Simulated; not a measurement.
# Hf: geometry relaxation

System: Hf (Im-3m, 1 atom in the cell).
Method: DFT PBEsol, scalar-relativistic, plane waves, PAW, no spin polarisation.

The structure derives from an entry of the Crystallography Open Database.

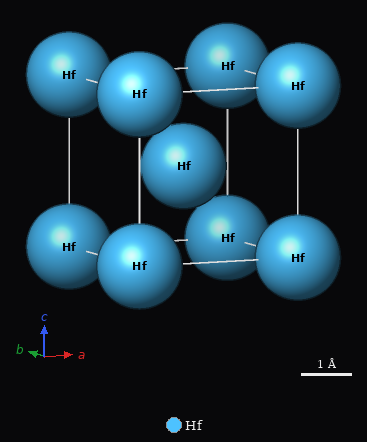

*The structure as given in the input (spheres-only view of the cell 2 times as large as that of the calculation, set on its symmetry axes, seen at an oblique angle). An atom can appear more than once, as a periodic image.*

Summary

| quantity | value |
| --- | --- |
| outcome | converged |
| space group (tolerance 0.01 Å) | Im-3m (229) |
| electrons treated | 26 |
| free energy | −15597.8651 eV |
| Fermi energy | 20.518 eV |
| gap on the k-point mesh | none (metallic) |
| pressure | 0.00 GPa |
| final volume | 21.27 Å³ |
| largest force (length of the vector) at the end | under 0.001 eV/Å |
| final cell | a = 3.023 Å, b = 3.023 Å, c = 3.023 Å, α = 109.47°, β = 109.47°, γ = 109.47° |
| hardware | 4 threads of AMD EPYC (Zen 5), 32 GiB of memory available, shared host |
| wall time | 1.8 s (CPU time 6 s) |
| peak memory | 0.42 GiB |

Notes

Spin–orbit coupling is left out, which matters for Hf.

The input
```yaml
crystal:
  lattice:
    - [-1.7464154704, 1.7464154704, 1.7464154704]
    - [1.7464154704, -1.7464154704, 1.7464154704]
    - [1.7464154704, 1.7464154704, -1.7464154704]
  atoms:
    - { symbol: Hf, position: [0.0, 0.0, 0.0] }
basis:
  ecutwfc: 420
kpoints:
  mp_grid: { grid: [16, 16, 16] }
hamiltonian:
  xc: pbesol
scf:
  occupations: { method: gaussian, width: 0.1 }
output:
  forces: true
  stress: true
  eigenvalues: true
  write_density: true
  write_potential: true
  elf: true
  volumetric_format: npy
relax:
  adjacent_minimum: "off"
  f_tol: 0.005
  max_steps: 80
  cell: { stress_tol: 0.05 }
```

Run as:
```bash
dft run input.yaml --threads 4 --pin off --max-ram 10240MiB --backend cpu --events-out ev --progress --plain --runs-dir out
```

Log
```
Engine: dft, x86_64-unknown-linux-gnu
Pseudopotentials: kind: paw
Pseudopotential: Hf, paw, valence charge 26, recommended cutoff 420 eV (normal), Hf.paw
Functional definition: PBEsol
  exchange = pbesol_x
  correlation = pbesol_c
Crystal: 1 atoms, lattice volume = 21.306 Å³
Basis set: ecut = 420 eV, 429 PW (Γ), exchange–correlation on 48×48×48 points (8 copies of the dense FFT grid, shifted against one another)
Bands: 17, of which v1, the nominal top of the filled ones, is band 13 counted from 1 (12 counted from 0)
Symmetry: 48 space group operations
Space group: Im-3m (ITA 229), of the structure as read, at distance tolerance 2.8e-5 Å
k-points: 145 of 4096
Non-local potential: Hf, projectors of the file, l = 0: 3, l = 1: 2, l = 2: 2, l = 3: 3
PAW form: soft (Blöchl's): semilocal exchange-correlation on the pseudo side does not see the compensation charge
PAW frozen core: Hf, regenerated for the run's functional, and the local potential with it (the file was generated under x = pbe(κ = 0.804, μ = 0.2195149727645171), c = pbe(β = 0.06672455060314922))
PAW one-centre angular grid: Hf, 590 points (default); XC on 64 Gauss nodes
Initial density: superposition of atomic densities (neutral atoms: chi_scale 0, normalization atom), corrected by the library's trained network
Initial wavefunctions: pseudopotential atomic-orbital guess
Functional: x = pbesol(κ = 0.804, μ = 0.12345679012345678), c = pbesol(β = 0.046)
SCF iter   1: F=—  HF=-15597.865346 eV  |F-HF|=—  |Δ(HF+E_count)|=         —  Δρ=3.59e-3  dr2=1.50e-3  ethr=1.77e-3  ⟨swp⟩=5.1  Hψ=10554  notcnv=0
preconditioner: auto → Kerker (q_TF=auto, 2.820 Å⁻¹)  [metal: Δε(μ)=0.014 eV  Ē_g=18.512 eV  σ=0.100 eV  W_gap=0.08  n_scr=12 (ndim 8)  ℏωp=39.4 eV  f_vac=0.000  D(μ)=1.43/eV (n_scr^D=12)]
SCF iter   2: F=—  HF=-15597.865139 eV  |F-HF|=—  |Δ(HF+E_count)|=   2.06e-4  Δρ=2.03e-3  dr2=5.16e-4  ethr=5.76e-6  ⟨swp⟩=2.5  Hψ=5346  notcnv=0
SCF iter   3: F=—  HF=-15597.865159 eV  |F-HF|=—  |Δ(HF+E_count)|=   2.01e-5  Δρ=8.44e-4  dr2=9.34e-5  ethr=1.98e-6  ⟨swp⟩=2.0  Hψ=3464  notcnv=0
SCF iter   4: F=—  HF=-15597.865084 eV  |F-HF|=—  |Δ(HF+E_count)|=   7.58e-5  Δρ=2.23e-4  dr2=7.25e-6  ethr=3.59e-7  ⟨swp⟩=2.0  Hψ=4267  notcnv=0
SCF iter   5: F=—  HF=-15597.865087 eV  |F-HF|=—  |Δ(HF+E_count)|=   3.83e-6  Δρ=3.07e-5  dr2=2.14e-7  ethr=2.79e-8  ⟨swp⟩=2.0  Hψ=4233  notcnv=0
SCF iter   6: F=—  HF=-15597.865087 eV  |F-HF|=—  |Δ(HF+E_count)|=   3.05e-7  Δρ=9.55e-6  dr2=1.04e-8  ethr=3.85e-10  ⟨swp⟩=10.2  Hψ=19673  notcnv=0
SCF iter   7: F=-15597.865087 eV  HF=-15597.865087 eV  |F-HF|=2.49e-8  |Δ(HF+E_count)|=   2.71e-8  Δρ=3.10e-6  dr2=1.14e-9  ethr=3.99e-11  ⟨swp⟩=8.0  Hψ=15304  notcnv=0
SCF 1 converged in 7 iterations: F = -15597.865087 eV  dr2 = 1.14e-9
  greatest PAW one-centre occupation: 0.998 electrons in one spin orbital (limit 2), on the Hf atom at site 0 (counted from 0), in its partial waves of l = 0
relax step   1: F+E_penalty+E_count = -15597.86508711 eV  Δ(F+E_penalty+E_count) = +0.000e0 eV  max|allowed force component| = 0.000e0 eV/Å  Δτ_max = 0.0000 Å  P = -0.201 GPa  Ω = 21.306 Å³  (7 SCF iters, dr2 threshold 1.00e-7 eV, accepted)
Crystal: 1 atoms, lattice volume = 21.219 Å³
Basis set: ecut = 420 eV, 381 PW (Γ), exchange–correlation on 48×48×48 points (8 copies of the dense FFT grid, shifted against one another)
Initial density: handed on by an earlier stage of this run
Initial wavefunctions: those handed on with the density
iter 1 solved again at ethr=2.09e-9 eV; its pass at ethr=3.10e-3 eV (dr2=5.42e-7 eV) is discarded
SCF iter   1: F=—  HF=-15597.865097 eV  |F-HF|=—  |Δ(HF+E_count)|=         —  Δρ=1.30e-4  dr2=1.41e-6  ethr=2.09e-9  ⟨swp⟩=3.2  Hψ=14514  notcnv=0
preconditioner: auto → Kerker (q_TF=auto, 2.822 Å⁻¹)  [metal: Δε(μ)=0.026 eV  Ē_g=18.549 eV  σ=0.100 eV  W_gap=0.14  n_scr=12 (ndim 8)  ℏωp=39.5 eV  f_vac=0.000  D(μ)=1.44/eV (n_scr^D=12)]
SCF iter   2: F=—  HF=-15597.865097 eV  |F-HF|=—  |Δ(HF+E_count)|=   2.76e-7  Δρ=5.37e-5  dr2=2.61e-7  ethr=2.09e-9  ⟨swp⟩=2.0  Hψ=4352  notcnv=0
SCF iter   3: F=—  HF=-15597.865097 eV  |F-HF|=—  |Δ(HF+E_count)|=   4.52e-8  Δρ=2.84e-5  dr2=7.98e-8  ethr=3.85e-10  ⟨swp⟩=8.7  Hψ=16383  notcnv=0
SCF iter   4: F=-15597.865097 eV  HF=-15597.865097 eV  |F-HF|=1.36e-8  |Δ(HF+E_count)|=   1.86e-8  Δρ=1.06e-5  dr2=2.20e-8  ethr=3.07e-10  ⟨swp⟩=8.0  Hψ=15296  notcnv=0
SCF 2 converged in 4 iterations: F = -15597.865097 eV  dr2 = 2.20e-8
  Residual-converged pass: ⟨swp⟩=1.0  Hψ=3048  notcnv=0  max |occ|·‖R‖ = 7.0e-9 eV (tolerance 1.0e-8 eV)  dr2=2.20e-8  dr2_onsite=9.77e-9  max |Δocc| = 1.1e-10
relax step   2: F+E_penalty+E_count = -15597.86509703 eV  Δ(F+E_penalty+E_count) = -9.925e-6 eV  max|allowed force component| = 0.000e0 eV/Å  Δτ_max = 0.0000 Å  P = +0.237 GPa  Ω = 21.219 Å³  energy of the carried Pulay correction = +1.957e-5 eV  (4 SCF iters, dr2 threshold 1.00e-7 eV, rejected (line search))
Crystal: 1 atoms, lattice volume = 21.266 Å³
iter 1 solved again at ethr=3.37e-10 eV; its pass at ethr=3.10e-3 eV (dr2=8.76e-8 eV) is discarded
SCF iter   1: F=—  HF=-15597.865121 eV  |F-HF|=—  |Δ(HF+E_count)|=         —  Δρ=7.44e-5  dr2=4.96e-7  ethr=3.37e-10  ⟨swp⟩=3.2  Hψ=15001  notcnv=0
eigensolver tolerance schedule calibrated: the retry pair's looser diagonalisation under-reported the residual by θ = 0.82 (0.12/decade); ethr = c·dr2/N_el runs at the constant in force after the calibration composes with the one it found (an armed cap, an earlier calibration), c = 7.2e-2
preconditioner: auto → Kerker (q_TF=auto, 2.821 Å⁻¹)  [metal: Δε(μ)=0.013 eV  Ē_g=18.549 eV  σ=0.100 eV  W_gap=0.08  n_scr=12 (ndim 8)  ℏωp=39.4 eV  f_vac=0.000  D(μ)=1.43/eV (n_scr^D=12)]
SCF iter   2: F=—  HF=-15597.865121 eV  |F-HF|=—  |Δ(HF+E_count)|=   5.87e-8  Δρ=2.74e-5  dr2=5.91e-8  ethr=3.37e-10  ⟨swp⟩=2.1  Hψ=4384  notcnv=0
SCF iter   3: F=—  HF=-15597.865121 eV  |F-HF|=—  |Δ(HF+E_count)|=   2.33e-8  Δρ=1.52e-5  dr2=1.88e-8  ethr=1.63e-10  ⟨swp⟩=2.0  Hψ=4067  notcnv=0
SCF iter   4: F=—  HF=-15597.865121 eV  |F-HF|=—  |Δ(HF+E_count)|=   9.17e-9  Δρ=4.92e-6  dr2=4.00e-9  ethr=5.19e-11  ⟨swp⟩=2.0  Hψ=4349  notcnv=0
SCF iter   5: F=—  HF=-15597.865121 eV  |F-HF|=—  |Δ(HF+E_count)|=  5.13e-10  Δρ=8.48e-7  dr2=1.73e-10  ethr=1.10e-11  ⟨swp⟩=2.2  Hψ=4335  notcnv=0
SCF iter   6: F=—  HF=-15597.865121 eV  |F-HF|=—  |Δ(HF+E_count)|=  6.91e-11  Δρ=2.27e-7  dr2=1.20e-11  ethr=1.00e-12  ⟨swp⟩=2.0  Hψ=4351  notcnv=0
SCF iter   7: F=-15597.865121 eV  HF=-15597.865121 eV  |F-HF|=0.00e0  |Δ(HF+E_count)|=  5.46e-12  Δρ=2.75e-8  dr2=1.04e-13  ethr=1.00e-12  ⟨swp⟩=5.5  Hψ=10908  notcnv=0
SCF 3 converged in 7 iterations: F = -15597.865121 eV  dr2 = 1.04e-13
relax step   3: F+E_penalty+E_count = -15597.86512111 eV  Δ(F+E_penalty+E_count) = -3.400e-5 eV  max|allowed force component| = 0.000e0 eV/Å  Δτ_max = 0.0000 Å  P = -0.000 GPa  Ω = 21.266 Å³  energy of the carried Pulay correction = +8.980e-6 eV  (7 SCF iters, accepted)
Initial wavefunctions: pseudopotential atomic-orbital guess (no wavefunctions were taken with the density)
iter 1 solved again at ethr=7.33e-10 eV; its pass at ethr=3.10e-3 eV (dr2=1.91e-7 eV) is discarded
SCF iter   1: F=—  HF=-15597.865112 eV  |F-HF|=—  |Δ(HF+E_count)|=         —  Δρ=2.10e-6  dr2=1.25e-10  ethr=7.33e-10  ⟨swp⟩=4.3  Hψ=19958  notcnv=0
preconditioner: auto → Kerker (q_TF=auto, 2.821 Å⁻¹)  [metal: Δε(μ)=0.013 eV  Ē_g=18.547 eV  σ=0.100 eV  W_gap=0.07  n_scr=12 (ndim 8)  ℏωp=39.4 eV  f_vac=0.000  D(μ)=1.43/eV (n_scr^D=12)]
SCF iter   2: F=—  HF=-15597.865112 eV  |F-HF|=—  |Δ(HF+E_count)|=   2.82e-7  Δρ=1.70e-6  dr2=3.21e-10  ethr=1.00e-12  ⟨swp⟩=3.1  Hψ=5324  notcnv=0
SCF iter   3: F=—  HF=-15597.865112 eV  |F-HF|=—  |Δ(HF+E_count)|=  1.42e-10  Δρ=9.42e-7  dr2=7.65e-11  ethr=1.00e-12  ⟨swp⟩=2.0  Hψ=4111  notcnv=0
SCF iter   4: F=-15597.865112 eV  HF=-15597.865112 eV  |F-HF|=0.00e0  |Δ(HF+E_count)|=  1.46e-11  Δρ=4.83e-8  dr2=2.78e-13  ethr=1.00e-12  ⟨swp⟩=5.0  Hψ=12298  notcnv=0
SCF 4 converged in 4 iterations: F = -15597.865112 eV  dr2 = 2.78e-13
relax step   4: F+E_penalty+E_count = -15597.86511203 eV  Δ(F+E_penalty+E_count) = +9.071e-6 eV  max|allowed force component| = 0.000e0 eV/Å  Δτ_max = 0.0000 Å  P = -0.000 GPa  Ω = 21.266 Å³  stress off target by 1.92e-4 GPa  SCF on the basis re-selected at this cell (its energy is not comparable with the rows above)  (4 SCF iters)
```

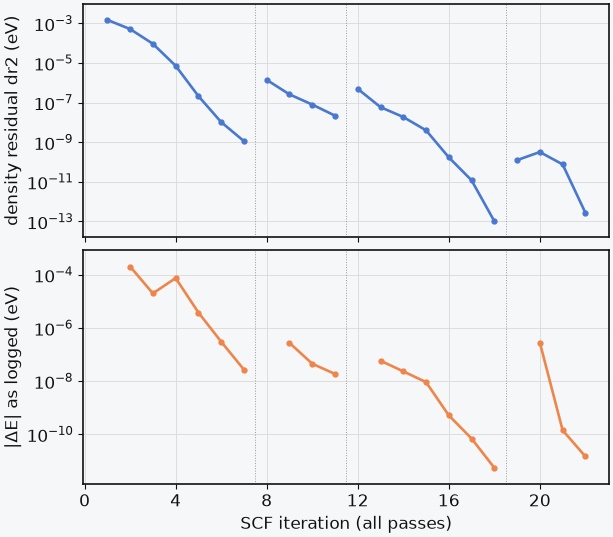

*Convergence of the self-consistent field: density residual dr2 and size of the energy change against the SCF iteration. The dotted lines part the SCF passes of the relaxation: geometry steps, rejected trials and re-solves on a re-selected basis.*

The passes take 7, 4, 7 and 4 iterations.

```
basis re-selected at this cell: Δ(F+E_penalty+E_count) = +9.071e-6 eV, ΔP = +0.000 GPa vs the last step (what re-selecting the basis moved, of the pressure what is left beyond the Pulay correction that the steps carried, after the strain that the cell walked since its last selection, with what the two solves' SCF thresholds leave and, on support functions, any second-order correction that the steps lacked; it is no measure of the basis error at this ecutwfc). This SCF's stress stands 1.92e-4 GPa from its target on what of the cell is left free (relax.cell.stress_tol is 5.00e-2 GPa) and its largest allowed force component is 0.00e0 eV/Å (relax.f_tol is 5.00e-3 eV/Å): within both
SCF converged after 4 iterations
Free energy (F): -15597.865112 eV
Harris-Foulkes:  -15597.865112 eV  (|F-HF|=0.00e0)
Internal energy: -15597.857954 eV  (E = F + TS)
E sigma→0 (E₀):  -15597.861533 eV
Entropy (-TS):   -0.007158 eV (-7.158 meV/atom)
Fermi energy:    20.517683 eV
--- Per-component energies (eV) ---
  E_band       = 65.231710
  E_kinetic    = 426.648488
  E_local      = -4939.564841  (includes V_loc(G=0)·N_el)
  E_nonlocal   = -1238.628398
  E_hartree    = 2332.616527
  E_xc         = -298.319660
  E_vxc        = -266.736476  (∫ρ·V_xc dr)
  E_paw        = -6807.615912  (= ΣΔE_a)
  E_vpaw       = 1418.279843  (= ΣTr[D̂ρ^β])
  E_aug_tail   = -0.000001  (compensation charges beyond the density's cutoff)
  E_ewald      = -5074.245249
  E_core_change = 1.251092  (= ΣΔE_core)
  E_smearing   = -0.007158  (= −TS)
  E_closure    = 0.000000  (closes the sum)
  Σ components = -15597.865112   (vs F -15597.865112, Δ=0.00e0)
--- Forces (eV/Å), atoms counted from 1 ---
  atom   1  Hf     0.00000000    -0.00000000     0.00000000
  max |Σ_I F_I| component: 3.10e-29 eV/Å
--- Stress (GPa, compression-positive) ---
       -0.000192       0.000000      -0.000000
       -0.000000      -0.000192      -0.000000
        0.000000      -0.000000      -0.000192
  P = ⅓ Tr σ = -0.0002 GPa (-0.002 kbar)
--- Band table (eV; the first three rows and the last of 145) ---
  k-point 0: bands = ["-40.8595", "-9.0757", "-9.0757", "-9.0757", "9.1768", "9.1768", "9.1768", "9.2622", "9.2622", "9.2622", "9.2977", "13.3240", "22.0509", "22.0509", "22.0509", "24.9941", "24.9941"]
  k-point 1: bands = ["-40.8563", "-9.1158", "-9.0880", "-9.0759", "9.1778", "9.1791", "9.1791", "9.2599", "9.2614", "9.2614", "9.2945", "13.4780", "21.9423", "22.0119", "22.2048", "24.8138", "24.9926"]
  k-point 2: bands = ["-40.8470", "-9.2286", "-9.1230", "-9.0766", "9.1807", "9.1859", "9.1860", "9.2537", "9.2582", "9.2592", "9.2869", "13.9222", "21.6506", "21.8424", "22.6604", "24.4853", "25.0009"]
  k-point 144: bands = ["-40.7096", "-9.7544", "-9.7544", "-9.7544", "9.1585", "9.2145", "9.2145", "9.2145", "9.2725", "9.2725", "9.2725", "17.7184", "17.7184", "27.6722", "27.6722", "27.6722", "28.1544"]
--- Relaxed structure (3 steps of the walk, 2 accepted, 1 SCFs on fresh bases) ---
  F+E_penalty+E_count = -15597.86511203 eV   max|allowed force component| = 0.000e0 eV/Å   (the final SCF, on the basis selected at the relaxed cell)
  cell:  # Å, volume = 21.2662 Å³
    - [-1.7453276390543049, 1.7453276390543049, 1.7453276390543049]
    - [1.7453276390543049, -1.7453276390543049, 1.7453276390543049]
    - [1.7453276390543049, 1.7453276390543049, -1.7453276390543049]
  atoms:
    - { symbol: Hf, position: [0.0, 0.0, 0.0] }
```

Trajectory as extended XYZ (Å, eV, eV/Å), 4 frames, from step=1 to step=4
```
1
Lattice="-1.7464 1.7464 1.7464 1.7464 -1.7464 1.7464 1.7464 1.7464 -1.7464" Properties=species:S:1:pos:R:3:forces:R:3 step=1 energy=-15597.86509 pressure_GPa=-0.20
Hf    0.0000    0.0000    0.0000    0.0000   0.0000   0.0000
1
Lattice="-1.7440 1.7440 1.7440 1.7440 -1.7440 1.7440 1.7440 1.7440 -1.7440" Properties=species:S:1:pos:R:3:forces:R:3 step=2 energy=-15597.86510 pressure_GPa=0.24 accepted=F
Hf    0.0000    0.0000    0.0000    0.0000   0.0000   0.0000
1
Lattice="-1.7453 1.7453 1.7453 1.7453 -1.7453 1.7453 1.7453 1.7453 -1.7453" Properties=species:S:1:pos:R:3:forces:R:3 step=3 energy=-15597.86512 pressure_GPa=-0.00
Hf    0.0000    0.0000    0.0000    0.0000   0.0000   0.0000
1
Lattice="-1.7453 1.7453 1.7453 1.7453 -1.7453 1.7453 1.7453 1.7453 -1.7453" Properties=species:S:1:pos:R:3:forces:R:3 step=4 energy=-15597.86511 pressure_GPa=-0.00
Hf    0.0000    0.0000    0.0000    0.0000   0.0000   0.0000
```

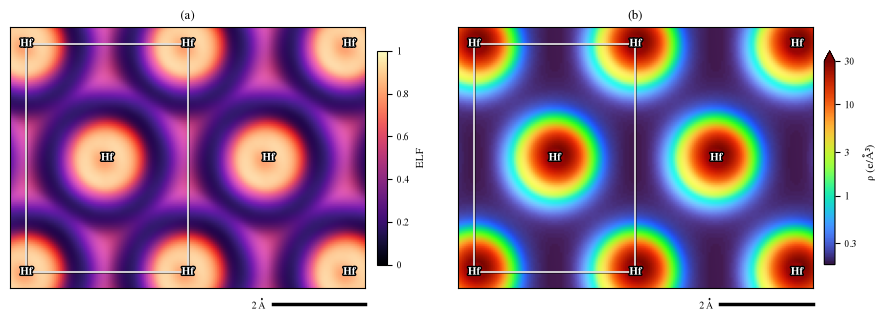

*(a) ELF; (b) valence electron density on the (110) plane of the conventional cell.*

Atoms in the plane: Hf. Hf–Hf (3.02 Å): the density is about 0.21 e/Å³ at the midpoint; the ELF is about 0.20 at the midpoint (no localised pair between them). Away from the nuclei the density in this plane falls to 0.18 e/Å³ at its lowest. The strong features right at Hf lie inside the PAW spheres (semicore, d or f shells) and say nothing about bonding. In a PAW calculation such maps are meaningful between the atoms, not at the nuclei.

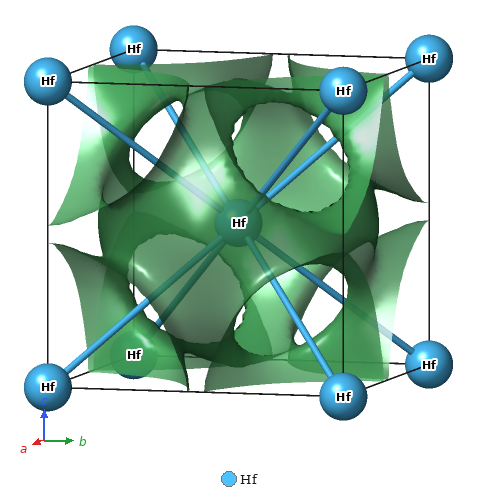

*Isosurface of the ELF at 0.4 (green), seen slightly off an axis. Core shells and regions of very low density are left out. Sticks mark near contacts. The outline is the cell set on symmetry axes.*

Values along some short contacts: Hf–Hf (3.02 Å): the ELF is about 0.20 at the midpoint (no localised pair between them).
